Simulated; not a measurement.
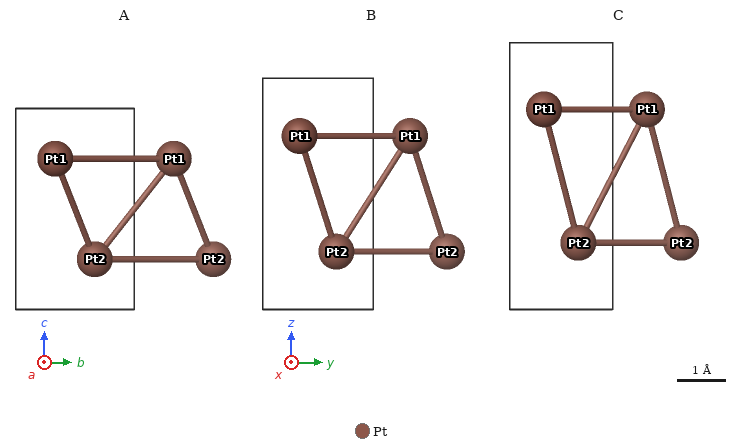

A scan of a crystal of Pt (P6_3/mmc) along one coordinate. x, y and z are the Cartesian axes of the input. The picture is a ball-and-stick view of the cell of the calculation, repeated 2 × 2 × 1 with one cell outlined, seen along the a axis.

Method: DFT PBEsol, scalar-relativistic, plane waves, PAW. Set-up: plane-wave cutoff 420 eV; k-point mesh 30 × 30 × 14; occupations gaussian; smearing width 0.15 eV; no spin polarisation. Energies (free energies at the smearing named) are counted from the relaxed crystal.

Q: What is being scanned?

A: The ratio of the cell's length along z to its lengths across, counted as 1 for the reference, is changed at fixed volume (a c/a path), with the atoms kept at their fractional coordinates. In the frames the relative ratio is 0.85 (A), 1.05 (B), 1.30 (C). Their energies are 95 meV/atom, 21 meV/atom, 639 meV/atom.

Time and hardware: 9 of the runs behind this (PBEsol single point; inputs of 2 atoms) needed 28 to 46 s of wall time each (median 38 s), on one thread of Arm Neoverse N1. The hosts were shared, so the times are rough. The program was a development build.
